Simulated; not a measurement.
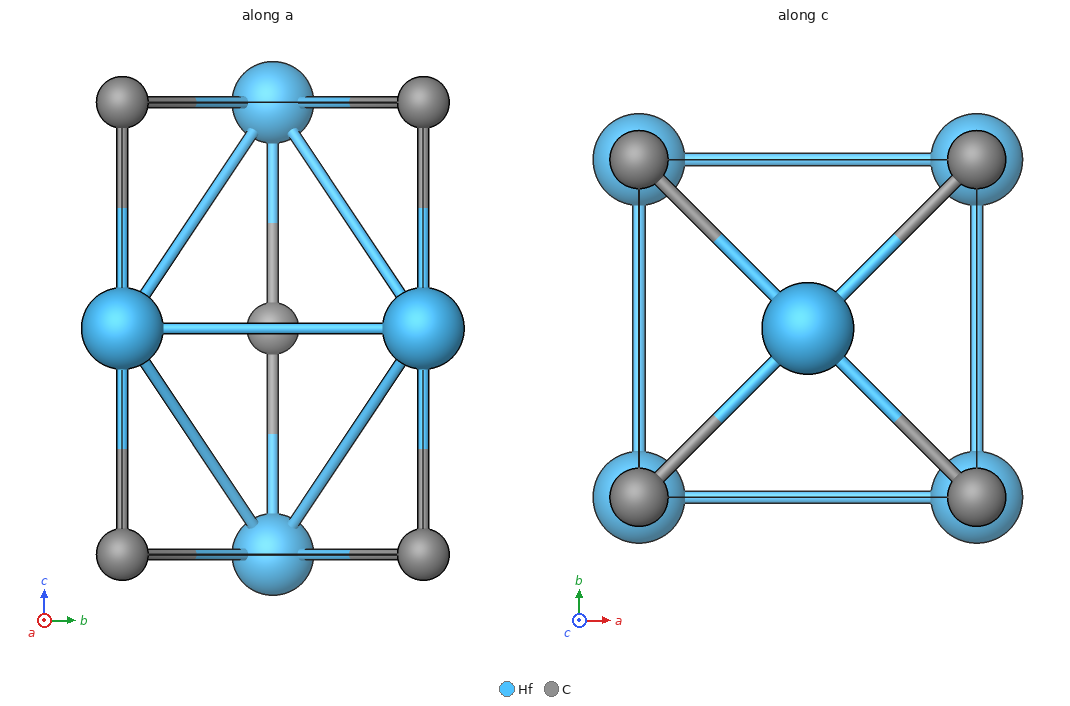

Shown here is a ball-and-stick view of the crystal, taken along the a axis and along the c axis. The wireframe shows the conventional unit cell.

HfC, space group I4/mmm (No. 139), a = 3.19 Å, b = 3.19 Å, c = 4.79 Å, α = 90.00°, β = 90.00°, γ = 90.00°.

Calculation details: unnamed code, DFT PBE, scalar-relativistic, plane waves, PAW; cutoff 420 eV, k-points about 0.13 Å⁻¹ apart, Gaussian smearing of 0.15 eV, no spin polarisation.

**Is it conducting or gapped at this level?**

No gap: in this calculation bands cross the Fermi level.

**Would the cell expand or shrink if it could?**

The computed pressure is 9.8 GPa (compressed: it would expand). The stress isn't hydrostatic: its largest component is 18.2 GPa in size.

It goes back to a structure as deposited in the Crystallography Open Database. The cell was then strained or its atoms displaced on purpose. An electronic-structure calculation with the program was run on it.

At this level of theory the run's own cell isn't at rest (compressed, at 10 GPa), so its distances can differ from those at equilibrium, the more so the softer the solid.

Cost: the PBE single point behind this (2 atoms in its input) took 13 s of wall time on one thread of Arm Neoverse V2, with a peak memory of 0.44 GiB. The command was `dft run input.yaml --threads 1 --pin off --max-ram 2560MiB --backend cpu --events-out ev --progress --plain --runs-dir out`. The host was shared with other jobs. The program was a development build.
